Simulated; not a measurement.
The structure in question:

```yaml
crystal:
  lattice:
    - [6.46624, -0.03880, 0.00000]
    - [-0.03880, 6.46624, 0.00000]
    - [0.00000, 0.00000, 6.46624]
  atoms:
    - { symbol: Te, position: [0.25000, 0.25000, 0.24778] }
    - { symbol: Te, position: [0.75000, 0.75000, 0.24778] }
    - { symbol: Mg, position: [0.50000, 0.00000, 0.00000] }
    - { symbol: Te, position: [0.75000, 0.25000, 0.74778] }
    - { symbol: Mg, position: [0.00000, 0.50000, 0.00000] }
    - { symbol: Te, position: [0.25000, 0.75000, 0.74778] }
    - { symbol: Mg, position: [0.00000, 0.00000, 0.50000] }
    - { symbol: Mg, position: [0.50000, 0.50000, 0.50000] }
```

Question: Interpret the file: composition, symmetry and coordination.

Answer: It has the composition MgTe. Strictly the space group is Imm2 (No. 44, within 0.01 Å). It is a distorted form of a face-centred cubic structure, space group F-43m (No. 216) within 0.25 Å: zinc blende (sphalerite type). The cell comprises 4 formula units: 4 Mg, 4 Te. Te bonds to four Mg in a tetrahedral arrangement at 2.80 Å. Each Mg atom is coordinated by four Te in a tetrahedral arrangement at 2.80 Å. The bonds build a three-dimensional framework.

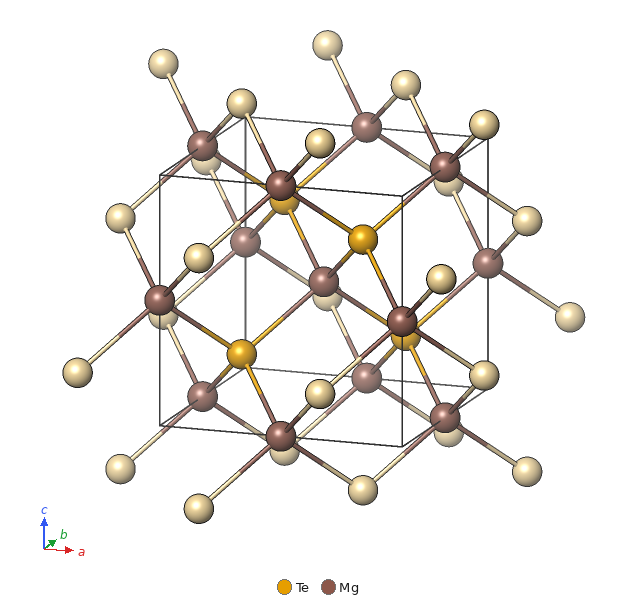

An orthographic ball-and-stick view of the structure, slightly off an axis. Thin lines show the drawn cell (a repeat of the simulation cell), with boundary atoms drawn in all their periodic places. Outside the box, the atoms bonded to those within are drawn, in fainter colours. Colours: magnesium brown, tellurium orange.

It goes back to a structure listed in the Materials Project. The cell was then strained or its atoms displaced on purpose. The program was used for an electronic-structure calculation on it.

The PBE single point behind this (2 atoms in its input) needed 3.8 s (wall time) on 4 threads of Arm Neoverse V1, with a peak memory of 0.44 GiB. The command was `dft run input.yaml --threads 4 --pin off --max-ram 5529MiB --backend cpu --events-out ev --progress --plain --runs-dir out`. The host was shared, and the program was a development build.
